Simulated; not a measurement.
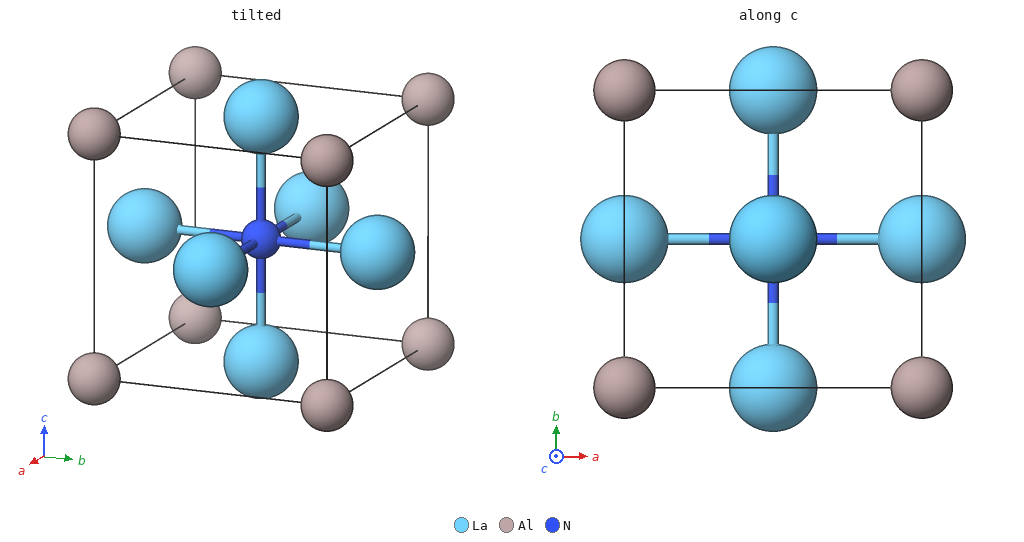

The crystal in a ball-and-stick representation, seen slightly off an axis and along the c axis. The parallelepiped is the conventional unit cell.

Lattice parameters: a = 5.10 Å, b = 5.10 Å, c = 5.10 Å, α = 90.00°, β = 90.00°, γ = 90.00°.

Q: What ratio of elements does the structure have?

A: La3AlN. The cell holds 3 La, 1 Al, 1 N, counting shared atoms by their share.

Q: Give the space group.

A: Pm-3m (No. 221), with La on 3c, Al on 1a and N on 1b.

Q: What is the name of this structure type?

A: Cubic antiperovskite.

Its origin is a structure listed in the Materials Project. Earlier steps of the study may have refined or changed the cell and positions. It was the input of a calculation with the program.

At this level of theory the cell isn't at rest (stretched, at -4 GPa), so its distances can differ from those at equilibrium, the more so the softer the solid.

Run time: the run behind this (5 atoms in its input) took 43 s of wall time on 2 threads of Arm Neoverse V2. Command: `dft run input.yaml --threads 2 --pin off --max-ram 6144MiB --backend cpu --events-out ev --progress --plain --runs-dir out`. The host was shared, and the program was a development build.
